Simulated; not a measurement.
Read the following structure.

```
In Sb
1.0
     5.57260    0.00000    0.00000
    -2.78630    4.82602    0.00000
     0.00000    0.00000    6.03361
In Sb
3 3
Direct
  0.00000 0.00000 0.00000
  0.66667 0.33333 0.33333
  0.33333 0.66667 0.66667
  0.00000 0.00000 0.50000
  0.66667 0.33333 0.83333
  0.33333 0.66667 0.16667
```

Describe what this structure looks like.

Answer. Its composition is InSb. The symmetry is that of R-3m (No. 166), on a rhombohedral (trigonal R) lattice. The cell holds 6 atoms (3 In, 3 Sb), Z = 3. Each In atom has eight Sb in a distorted cubic arrangement at 3.02 to 3.37 Å around it. About every Sb there are eight In in a distorted cubic arrangement at 3.02 to 3.37 Å. The bonds build a three-dimensional framework.

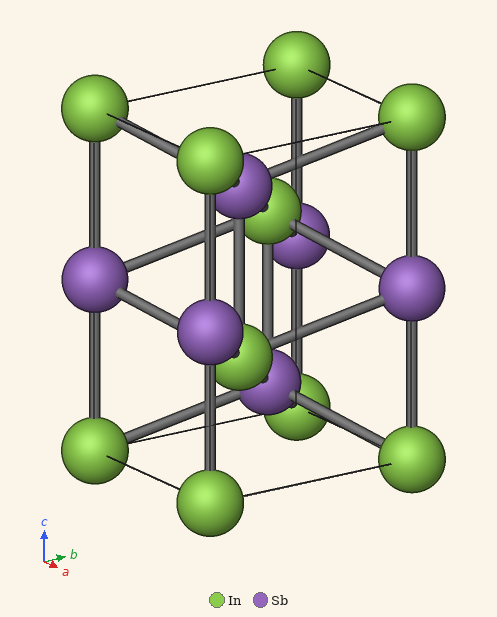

View slightly off an axis, drawn as a ball-and-stick model. Thin lines show the conventional unit cell, with boundary atoms drawn in all their periodic places. Colours: indium green, antimony purple.

The model was built from a structure listed in the Materials Project. The cell was then strained or its atoms displaced on purpose. It was run through an electronic-structure code as a DFT input.

Timing: the PBE single point behind this (2 atoms in its input) needed 21 s of wall time on one thread (processor not recorded). Launch command: `dft run input.yaml --threads 1 --pin off --max-ram 1331MiB --backend cpu --events-out ev --progress --plain --runs-dir out`. The program was a development build.
